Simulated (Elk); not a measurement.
## BAs: 7 runs along one coordinate

System: BAs (F-43m, 2 atoms in the cell).
Method: Kohn-Sham DFT of a periodic cell, LDA, APW+lo converged, no spin polarisation (Elk 11.2.3 (patched build)).

The 7 runs differ only in the geometry, by an even scaling of the cell at fixed fractional positions. The structure derives from an entry of the Crystallography Open Database.

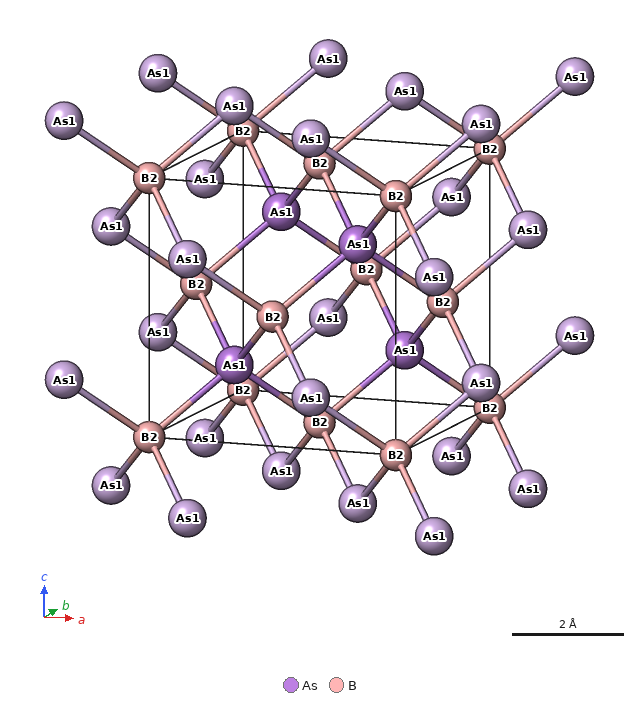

Figure 1. The structure of run 4 (ball-and-stick view of the cell 4 times as large as that of the calculation, set on its symmetry axes, seen slightly off an axis; neighbours outside the cell are drawn fainter; atoms are numbered from 1 in the order of the input). An atom can appear more than once, as a periodic image.

### Input of run 4
```
tasks
  0

xctype
  3

rgkmax
  10.0

gmaxvr
  20.0

lmaxapw
  10

lmaxo
  8

nrmtscf
  1.5

nxlo
  2

lorbcnd
  .true.

nempty
  8

epspot
  1e-06

epsengy
  1e-05

maxscl
  120

stype
  3

swidth
  0.001837466

tforce
  .true.

sppath
  './'

avec
  0.00000000000 4.51361084867 4.51361084867
  4.51361084867 0.00000000000 4.51361084867
  4.51361084867 4.51361084867 0.00000000000

atoms
  2
  'As.in'
  1
  0.7500000000 0.7500000000 0.7500000000   0.000 0.000 0.000
  'B.in'
  1
  0.0000000000 0.0000000000 0.0000000000   0.000 0.000 0.000

ngridk
  10 10 10
```

Command:
```bash
OMP_NUM_THREADS=2 elk
```

Lattice vectors (Å) and fractional positions of run 4:
```
   0.000000    2.388500    2.388500
   2.388500    0.000000    2.388500
   2.388500    2.388500    0.000000
As  0.750000  0.750000  0.750000
B   0.000000  0.000000  0.000000
```

Run 2 differs from it as follows:
```diff
-  0.00000000000 4.51361084867 4.51361084867
-  4.51361084867 0.00000000000 4.51361084867
-  4.51361084867 4.51361084867 0.00000000000
+  0.00000000000 4.45260862950 4.45260862950
+  4.45260862950 0.00000000000 4.45260862950
+  4.45260862950 4.45260862950 0.00000000000
```

### Results, with one run withheld

| run | volume per atom (Å³) | free energy per atom, from the lowest run given (meV) | gap on the mesh (eV) |
| --- | --- | --- | --- |
| 1 | 12.809 | 6.80 | 1.08 |
| 2 | 13.081 | ? | ? |
| 3 | 13.354 | 0.00 | 1.11 |
| 4 | 13.626 | 4.30 | 1.13 |
| 5 | 13.899 | 13.06 | 1.15 |
| 6 | 14.171 | 25.83 | 1.16 |
| 7 | 14.444 | 42.22 | 1.18 |

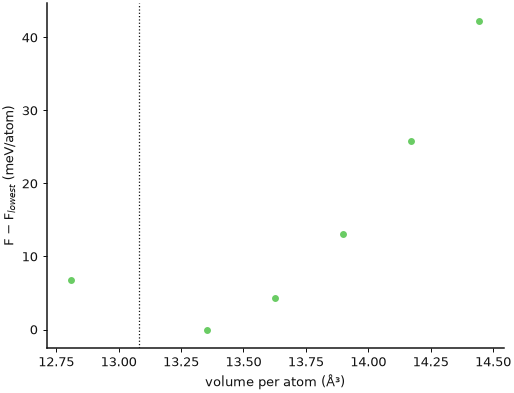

Figure 2. Free energy per atom of the runs given; the dotted line marks run 2.

What should run 2 give?

A cubic polynomial in V^(−2/3) (the Birch–Murnaghan form), fitted to the 6 runs given, misses them by at most 0.01 meV per atom. With x = V^(−2/3) − 0.17466 Å⁻², it reads F = 6.2432 − 3365 x + 4.2733e+05 x² + 2.1213e+05 x³ (meV per atom). At run 2 it gives 0.65 meV per atom, and the run itself gives 0.65. The fit has its minimum at 13.250 Å³ per atom, where V d²F/dV² gives 147 GPa: the bulk modulus at this level, since symmetry fixes the shape and the positions. The gap on the mesh goes, without turning, from 1.08 eV in run 1 to 1.18 eV in run 7; run 2 has 1.10 eV. These are gaps of this functional on this mesh, which can miss the band edges; they aren't the measured gap.

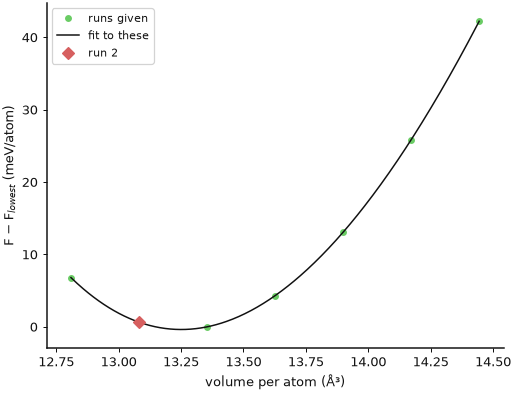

Figure 3. The fit and the withheld run.

### End of the output (run 2)
```
[...]
 core                        :    20.00000000
 valence                     :    18.00000000
 interstitial                :    3.779707669
 muffin-tins (core leakage)
  species : 1 (As)
   atom 1                    :    30.77955656     (  0.1037436478E-02)
  species : 2 (B)
   atom 1                    :    3.440735772     (  0.3881855830E-03)
 total in muffin-tins        :    34.22029233
 total calculated charge     :    37.99860994
 total charge                :    38.00000000
 error                       :   0.1390057148E-02

┌──────────────────────────────┐
│ Self-consistent loop stopped │
└──────────────────────────────┘

Warning : core states of species 1 leak from the muffin-tin :   0.1037436478E-02

Warning : core states of species 2 leak from the muffin-tin :   0.3881855830E-03

Wrote STATE.OUT

Forces :
 species :    1 (As)
  atom :    1
   Hellmann-Feynman          :    -0.00000000    0.00000000    0.00000000
   IBS                       :     0.00000000   -0.00000000   -0.00000000
   total force               :     0.00000000   -0.00000000   -0.00000000
   total magnitude           :     0.00000000
 species :    2 (B)
  atom :    1
   Hellmann-Feynman          :    -0.00000000    0.00000000    0.00000000
   IBS                       :     0.00000000   -0.00000000   -0.00000000
   total force               :    -0.00000000    0.00000000    0.00000000
   total magnitude           :     0.00000000
```

Warnings of the run: core states of species 1 leak from the muffin-tin; core states of species 2 leak from the muffin-tin.

Time and hardware: 7 timed runs behind this (LDA equation of state; inputs of 2 atoms) needed 4 to 5.4 min of wall time each (median 4.6 min), on 2 threads of Arm Neoverse V1. The hosts were shared with other jobs.
